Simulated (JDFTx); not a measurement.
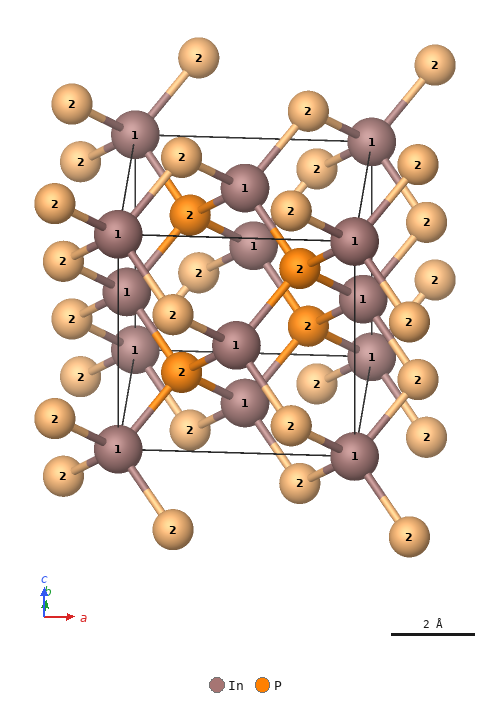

**Figure 1.** The structure (ball-and-stick view of the cell 4 times as large as that of the calculation, set on its symmetry axes, seen at an oblique angle; neighbours outside the cell are drawn fainter; atoms are numbered from 1 in the order of the input). An atom can appear more than once, as a periodic image.

## Run report: InP, single-point calculation at one volume of an equation of state

InP (F-43m, 2 atoms in the cell), computed with Kohn-Sham DFT of a periodic cell, PBEsol, PseudoDojo-SR-PBEsol-0.4.1-standard, no spin polarisation (JDFTx 1.7.0 (patched build)).

The structure derives from an entry of the Crystallography Open Database. It belongs to a series of runs on one base structure; here: volume scaled by 0.94.

**Output**
```
*************** JDFTx 1.7.0 (patched build) ***************

Input parsed successfully to the following command list (including defaults):
[... the input with its defaults ...]

---------- Setting up symmetries ----------

Found 48 point-group symmetries of the bravais lattice
Found 24 space-group symmetries with basis
Applied RMS atom displacement 0 bohrs to make symmetries exact.

---------- Initializing the Grid ----------
R =
[            0      5.42479      5.42479  ]
[      5.42479            0      5.42479  ]
[      5.42479      5.42479            0  ]
unit cell volume = 319.286
G =
[  -0.579117   0.579117   0.579117  ]
[   0.579117  -0.579117   0.579117  ]
[   0.579117   0.579117  -0.579117  ]
Minimum fftbox size, Smin = [  60  60  60  ]
Chosen fftbox size, S = [  60  60  60  ]

---------- Initializing tighter grid for wavefunction operations ----------
R =
[            0      5.42479      5.42479  ]
[      5.42479            0      5.42479  ]
[      5.42479      5.42479            0  ]
unit cell volume = 319.286
G =
[  -0.579117   0.579117   0.579117  ]
[   0.579117  -0.579117   0.579117  ]
[   0.579117   0.579117  -0.579117  ]
Minimum fftbox size, Smin = [  44  44  44  ]
Chosen fftbox size, S = [  48  48  48  ]

---------- Exchange Correlation functional ----------
Initalized PBEsol GGA exchange.
Initalized PBEsol GGA correlation.

---------- Setting up pseudopotentials ----------
Width of ionic core gaussian charges (only for fluid interactions / plotting) set to 0

Reading pseudopotential file 'pseudo/In.upf':
  'In' pseudopotential, 'PBESOL' functional
  Generated using ONCVPSP code by D. R. Hamann
  13 valence electrons, 3 orbitals, 6 projectors, 1001 radial grid points, with lMax = 2
    4D    l: 2   occupation: 10.0   eigenvalue: -0.683211
    5S    l: 0   occupation:  2.0   eigenvalue: -0.303394
    5P    l: 1   occupation:  1.0   eigenvalue: -0.092565
  Core radius for overlap checks: 2.17 bohrs.

Reading pseudopotential file 'pseudo/P.upf':
  'P' pseudopotential, 'PBESOL' functional
  Generated using ONCVPSP code by D. R. Hamann
  5 valence electrons, 2 orbitals, 6 projectors, 1001 radial grid points, with lMax = 2
    3S    l: 0   occupation:  2.0   eigenvalue: -0.511448
    3P    l: 1   occupation:  3.0   eigenvalue: -0.201377
  Core radius for overlap checks: 1.66 bohrs.

Initialized 2 species with 2 total atoms.

Folded 1 k-points by 8x8x8 to 512 k-points.

---------- Setting up k-points, bands, fillings ----------
Adding inversion symmetry to k-mesh for non-inversion-symmetric unit cell.
Reduced to 29 k-points under symmetry.
Computing the number of bands and number of electrons
Calculating initial fillings.
nElectrons:  18.000000   nBands: 15   nStates: 29

----- Setting up reduced wavefunction bases (one per k-point) -----
average nbasis = 3158.920 , ideal nbasis = 3157.735

---------- Setting up ewald sum ----------
Optimum gaussian width for ewald sums = 2.463847 bohr.
Real space sum over 1331 unit cells with max indices [  5  5  5  ]
Reciprocal space sum over 2197 terms with max indices [  6  6  6  ]

---------- Allocating electronic variables ----------
Initializing wave functions:  linear combination of atomic orbitals
Note: number of bands (15) exceeds available atomic orbitals (13)
In pseudo-atom occupations:   s ( 2 )  p ( 1 )  d ( 10 )
P pseudo-atom occupations:   s ( 2 )  p ( 3 )
	FillingsUpdate:  mu: +0.336320278  nElectrons: 18.000000
LCAOMinimize: Iter:   0  F: -63.2274895454739720  |grad|_K:  2.874e-03  alpha:  1.000e+00
	FillingsUpdate:  mu: +0.317375052  nElectrons: 18.000000
LCAOMinimize: Iter:   1  F: -63.2411782353782144  |grad|_K:  6.080e-05  alpha:  4.897e-01  linmin: -2.974e-01  cgtest:  8.155e-01
LCAOMinimize: Encountered beta<0, resetting CG.
	FillingsUpdate:  mu: +0.317079263  nElectrons: 18.000000
LCAOMinimize: Iter:   2  F: -63.2411851544270718  |grad|_K:  1.461e-05  alpha:  5.737e-01  linmin:  1.060e-04  cgtest:  1.506e-03
	FillingsUpdate:  mu: +0.317177610  nElectrons: 18.000000
LCAOMinimize: Iter:   3  F: -63.2411856856384347  |grad|_K:  7.351e-07  alpha:  7.631e-01  linmin: -3.857e-03  cgtest:  4.977e-03
	FillingsUpdate:  mu: +0.317176524  nElectrons: 18.000000
LCAOMinimize: Iter:   4  F: -63.2411856873618987  |grad|_K:  3.263e-08  alpha:  9.770e-01  linmin:  5.095e-04  cgtest: -1.946e-02
LCAOMinimize: Converged (|Delta F|<1.000000e-06 for 2 iters).

-------- Electronic minimization -----------
Will mix electronic density at each iteration.
	FillingsUpdate:  mu: +0.317176524  nElectrons: 18.000000
	FillingsUpdate:  mu: +0.304384336  nElectrons: 18.000000
SCF: Cycle:  0   F: -63.280978492799036   dF: -3.979e-02   |Residual|: 4.660e-02   |deigs|: 1.573e-01
	FillingsUpdate:  mu: +0.304934405  nElectrons: 18.000000
SCF: Cycle:  1   F: -63.281743375771029   dF: -7.649e-04   |Residual|: 2.620e-02   |deigs|: 7.596e-03
	FillingsUpdate:  mu: +0.306728065  nElectrons: 18.000000
SCF: Cycle:  2   F: -63.281870526826992   dF: -1.272e-04   |Residual|: 4.319e-03   |deigs|: 2.496e-03
	FillingsUpdate:  mu: +0.307059962  nElectrons: 18.000000
SCF: Cycle:  3   F: -63.281882108010073   dF: -1.158e-05   |Residual|: 1.835e-03   |deigs|: 1.129e-03
	FillingsUpdate:  mu: +0.307402321  nElectrons: 18.000000
SCF: Cycle:  4   F: -63.281885194772094   dF: -3.087e-06   |Residual|: 6.894e-04   |deigs|: 5.076e-04
	FillingsUpdate:  mu: +0.307433321  nElectrons: 18.000000
SCF: Cycle:  5   F: -63.281886251694850   dF: -1.057e-06   |Residual|: 2.615e-04   |deigs|: 2.426e-04
	FillingsUpdate:  mu: +0.307505831  nElectrons: 18.000000
SCF: Cycle:  6   F: -63.281887047771590   dF: -7.961e-07   |Residual|: 4.620e-05   |deigs|: 3.314e-04
	FillingsUpdate:  mu: +0.307508383  nElectrons: 18.000000
SCF: Cycle:  7   F: -63.281887407950826   dF: -3.602e-07   |Residual|: 3.746e-05   |deigs|: 2.540e-04
	FillingsUpdate:  mu: +0.307510014  nElectrons: 18.000000
SCF: Cycle:  8   F: -63.281887555201095   dF: -1.473e-07   |Residual|: 1.725e-05   |deigs|: 1.761e-04
	FillingsUpdate:  mu: +0.307509057  nElectrons: 18.000000
SCF: Cycle:  9   F: -63.281887623540371   dF: -6.834e-08   |Residual|: 9.056e-06   |deigs|: 2.208e-04
	FillingsUpdate:  mu: +0.307509158  nElectrons: 18.000000
SCF: Cycle: 10   F: -63.281887648270562   dF: -2.473e-08   |Residual|: 9.267e-06   |deigs|: 1.767e-04
	FillingsUpdate:  mu: +0.307509436  nElectrons: 18.000000
SCF: Cycle: 11   F: -63.281887662717452   dF: -1.445e-08   |Residual|: 7.948e-06   |deigs|: 2.268e-04
	FillingsUpdate:  mu: +0.307510116  nElectrons: 18.000000
SCF: Cycle: 12   F: -63.281887666904233   dF: -4.187e-09   |Residual|: 5.097e-06   |deigs|: 1.741e-04
	FillingsUpdate:  mu: +0.307509911  nElectrons: 18.000000
SCF: Cycle: 13   F: -63.281887669927549   dF: -3.023e-09   |Residual|: 2.809e-06   |deigs|: 2.185e-04
	FillingsUpdate:  mu: +0.307509582  nElectrons: 18.000000
SCF: Cycle: 14   F: -63.281887670841691   dF: -9.141e-10   |Residual|: 1.226e-06   |deigs|: 1.424e-04
	FillingsUpdate:  mu: +0.307509817  nElectrons: 18.000000
SCF: Cycle: 15   F: -63.281887671523435   dF: -6.817e-10   |Residual|: 5.653e-07   |deigs|: 3.143e-04
SCF: Converged (|Delta E|<1.000000e-09 for 2 iters).

Setting wave functions to eigenvectors of Hamiltonian

# Stress tensor in Cartesian coordinates [Eh/a0^3]:
[ -0.000193018            0            0  ]
[            0 -0.000193018            0  ]
[            0            0 -0.000193018  ]

# Ionic positions in lattice coordinates:
ion In   0.000000000000000   0.000000000000000   0.000000000000000 1
ion P   0.750000000000000   0.750000000000000   0.750000000000000 1

# Forces in Cartesian coordinates:
force In  -0.000000000000000  -0.000000000000000   0.000000000000000 1
force P   0.000000000000000   0.000000000000000  -0.000000000000000 1

# Energy components:
   Eewald =      -45.7950574212800987
       EH =       17.8716397796513391
     Eloc =      -54.1069435369207383
      Enl =      -13.6426344298095987
      Exc =      -21.9106789783235349
 Exc_core =        9.9497878339944670
       KE =       44.3519991028933518
-------------------------------------
     Etot =      -63.2818876497948182
       TS =        0.0000000217286137
-------------------------------------
        F =      -63.2818876715234353

IonicMinimize: Iter:   0  F: -63.281887671523435  |grad|_K:  9.038e-36
IonicMinimize: Converged (|grad|_K<1.000000e-04).

#--- Lowdin population analysis ---
# oxidation-state In +0.288
# oxidation-state P -0.252

Dumping 'run.eigStats' ...
	eMin: -0.247306 at state 20 ( [ +0.000000 +0.500000 +0.500000 ] spin 0 )
	HOMO: +0.289037 at state 0 ( [ +0.000000 +0.000000 +0.000000 ] spin 0 )
	mu  : +0.307510
	LUMO: +0.323789 at state 0 ( [ +0.000000 +0.000000 +0.000000 ] spin 0 )
	eMax: +0.722744 at state 28 ( [ +0.250000 +0.500000 -0.250000 ] spin 0 )
	HOMO-LUMO gap: +0.034751
	Optical gap  : +0.034751 at state 0 ( [ +0.000000 +0.000000 +0.000000 ] spin 0 )
Done!
```

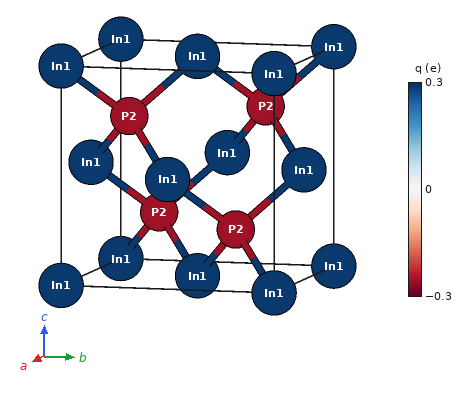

**Figure 2.** Löwdin charges, as the colour of each atom (ball-and-stick view of the cell 4 times as large as that of the calculation, set on its symmetry axes, seen slightly off an axis; atoms are numbered from 1 in the order of the input). By element: In +0.29 and P −0.25 e.

The run was set up as follows.

**Input file**
```
lattice \
    0.0000000000     5.4247934954     5.4247934954 \
    5.4247934954     0.0000000000     5.4247934954 \
    5.4247934954     5.4247934954     0.0000000000
coords-type Lattice
ion In     0.0000000000     0.0000000000     0.0000000000 1
ion P      0.7500000000     0.7500000000     0.7500000000 1

ion-species pseudo/In.upf
ion-species pseudo/P.upf
elec-cutoff 35 280
elec-ex-corr gga-PBEsol
kpoint-folding 8 8 8
elec-smearing Fermi 0.0018374661
elec-n-bands 15
electronic-SCF nIterations 100 energyDiffThreshold 1e-09
electronic-minimize nIterations 30 energyDiffThreshold 1e-7
forces-output-coords Cartesian

dump-name run.$VAR
dump End Ecomponents EigStats BandEigs Kpoints Forces Stress ElecDensity Dtot KEdensity
```

Command:
```bash
jdftx -c 1 -i InP.in -o InP.out
```

**Results in brief**

| quantity | value |
| --- | --- |
| outcome | converged |
| space group (tolerance 0.01 Å) | F-43m (216) |
| electrons treated | 18 |
| free energy | −1721.9879 eV |
| gap on the k-point mesh | 0.95 eV |
| pressure | 5.68 GPa |
| largest force (length of the vector) | under 0.001 eV/Å |
| hardware | 1 thread of Intel Xeon (Granite Rapids), 32 GiB of memory available, shared host |
| wall time | 51 s |
| peak memory | 0.14 GiB |

**Notes**

The cell is under a pressure of 5.7 GPa at this level, so it is not at its equilibrium volume.
